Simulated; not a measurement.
SrC2: several calculations on one system

**1. Relaxation**

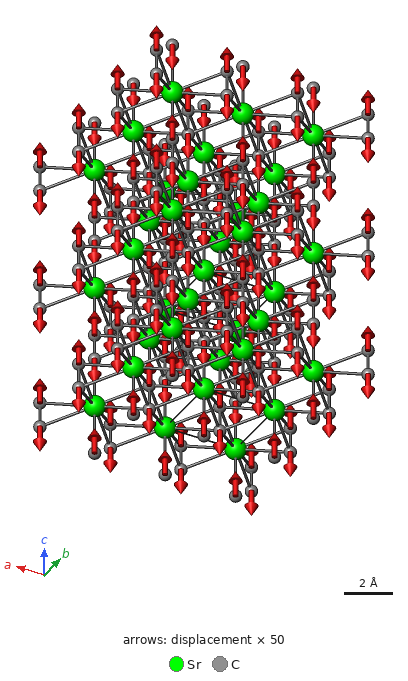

A relaxation of solid SrC2 (set up in I4/mmm). The starting structure is drawn; red arrows show the displacements (the part carried along by the change of the cell is left out), 50 times their true length.

A ball-and-stick model of the conventional cell (2 times the calculation's cell), repeated 2 × 2 × 2 with one cell outlined, seen from a free direction. Lengths and directions refer to the drawn axes.

Case: relaxed at 90 GPa.

The calculation used DFT PBEsol, scalar-relativistic, plane waves, PAW. (plane-wave cutoff 420 eV; k-point mesh 18 × 18 × 18; occupations gaussian; smearing width 0.1 eV; target pressure 90 GPa; no spin polarisation; cell and atoms relaxed; force threshold 0.008 eV/Å; at most 50 steps)

Q: Describe the change and its energy.

A: The largest moves relative to the cell, 0.025 Å, are those of C atoms. Sr stays in place. Cell: a = b 3.382 → 3.292 Å (−2.6 %), c 5.944 → 5.849 Å (−1.6 %). Volume −6.7 %. Some distances before and after: Sr–Sr 3.382 → 3.292 Å, C–Sr 2.368 → 2.305 Å, C–Sr 2.466 → 2.409 Å, C–C 1.208 → 1.239 Å. The space group stays I4/mmm (No. 139). Over 5 accepted moves (7 points after the start) the energy rises by 1.092 eV per cell of the calculation. With the target pressure of 90 GPa, the enthalpy E + pV changes by −0.193 eV per cell of the calculation. The largest force component goes from 2.6 to 0.0012 eV/Å. The pressure goes from 74.29 to 90.00 GPa. At 2 points the geometry stayed and the basis and grid were re-selected for the new cell (energy shift of 3.4 meV per cell of the calculation at most each time). Cost: 81 s on 1 thread of Arm Neoverse V2 (shared host), peak memory 0.48 GiB.

**2. Relaxation**

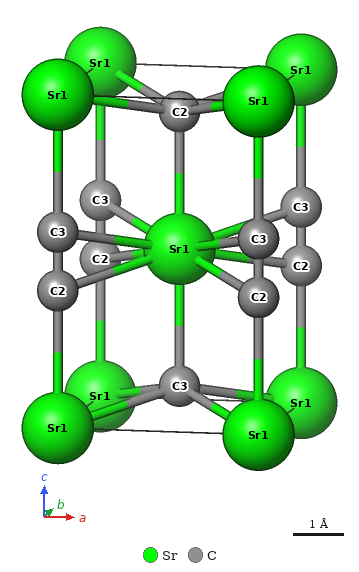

This is the input geometry for a relaxation of solid SrC2 (set up in I4/mmm) (coarse preliminary run). A ball-and-stick model of the conventional cell (2 times the calculation's cell), seen slightly off an axis. Lengths and directions refer to the drawn axes.

The calculation used DFT PBEsol, scalar-relativistic, plane waves, PAW.

Input file:
```yaml
crystal:
  lattice:
    - [-2.05715, 2.05715, 3.383]
    - [2.05715, -2.05715, 3.383]
    - [2.05715, 2.05715, -3.383]
  atoms:
    - { symbol: Sr, position: [0.0, 0.0, 0.0] }
    - { symbol: C, position: [0.412, 0.412, 0.0] }
    - { symbol: C, position: [0.588, 0.588, 0.0] }
basis:
  ecutwfc: 420
kpoints:
  mp_grid: { grid: [6, 6, 6] }
hamiltonian:
  xc: pbesol
scf:
  occupations: { method: gaussian, width: 0.1 }
output:
  forces: true
  stress: true
  eigenvalues: true
relax:
  adjacent_minimum: "off"
  f_tol: 0.05
  max_steps: 80
  cell: { stress_tol: 0.5 }
```

Launched with:
```bash
dft run input.yaml --threads 1 --pin off --max-ram 2560MiB --backend cpu --events-out ev --progress --plain --runs-dir out
```

### Where does the relaxation end?

Over 4 accepted moves (5 points after the start) the energy falls by 76.0 meV per atom. The largest force component goes from 6.6 to under 0.0001 eV/Å. Pressure: 5.01 GPa at the start and −0.07 GPa at the end. At 1 point the geometry stayed and the basis and grid were re-selected for the new cell (energy shift of 0.6 meV per atom at most each time). The largest moves relative to the cell, 0.036 Å, are those of C2 and C3. C2 goes along −c. Sr stays in place. Cell: a = b 4.114 → 4.053 Å (−1.5 %), c 6.766 → 6.745 Å (−0.3 %). Volume −3.3 %. Near-neighbour distances that change, for instance: C2–C3 1.191 → 1.260 Å, Sr1–C2 2.788 → 2.742 Å, Sr1–C2 (another image) 2.970 → 2.934 Å. The space group stays I4/mmm (No. 139). Cost: 8.1 s on 1 thread of Arm Neoverse V2, with other jobs on the host, peak memory 0.31 GiB.

After the run, drawn alike:

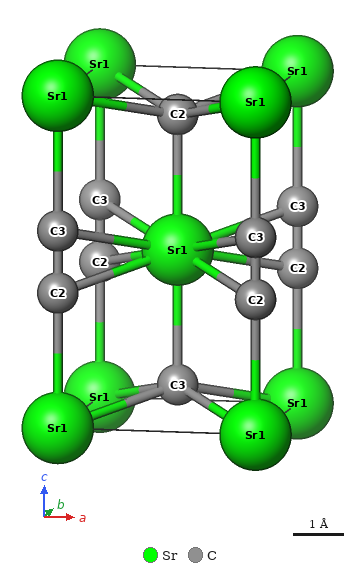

**3. Series**

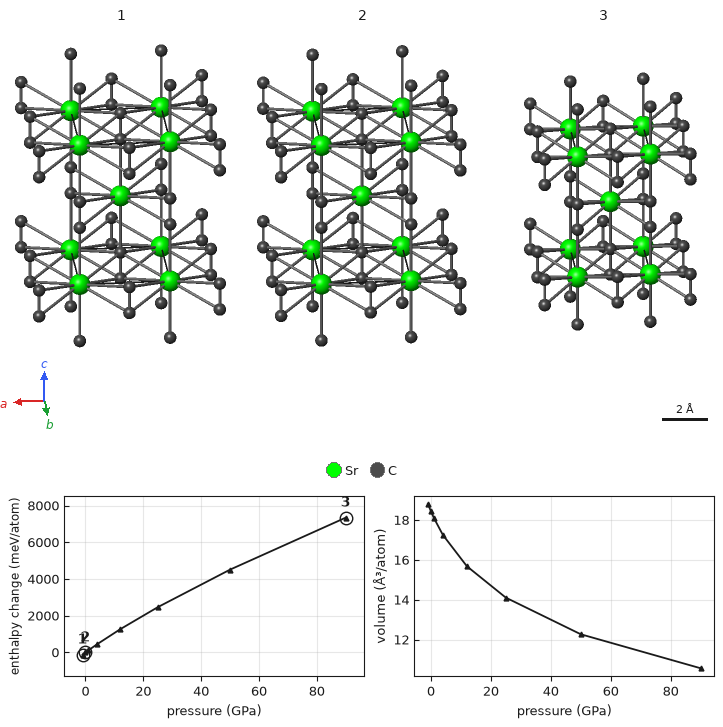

Members of a series of calculations on a crystal of SrC2 (set up in I4/mmm), marked on the first curve. A ball-and-stick model of the conventional cell (2 times the calculation's cell), seen from a free direction. Lengths and directions refer to the drawn axes.

Level of theory: DFT PBEsol, scalar-relativistic, plane waves, PAW. Settings: plane-wave cutoff 420 eV; occupations gaussian; no spin polarisation. The k-mesh is chosen for each cell (10×10×10, 14×14×14, 18×18×18). Smearing widths differ between the runs.

Question: How does the crystal respond to pressure?

Answer: The structure is relaxed at several pressures. 1 (pressure −1.0 GPa): enthalpy change −116 meV/atom, volume 18.81 Å³ per atom. 2 (pressure 0.0 GPa): enthalpy change 0.0 meV/atom, volume 18.44 Å³ per atom. 3 (pressure 90.0 GPa): enthalpy change 7345 meV/atom, volume 10.56 Å³ per atom. The rest compares 1 with 3. The drawn cell changes as follows: a = b 4.082 → 3.292 Å (−19.4 %), c 6.771 → 5.849 Å (−13.6 %); the volume changes by −43.8 %. Among the bonded contacts that change: C–Sr 2.955 → 2.409 Å, C–Sr 2.755 → 2.305 Å, C–C 1.261 → 1.239 Å.
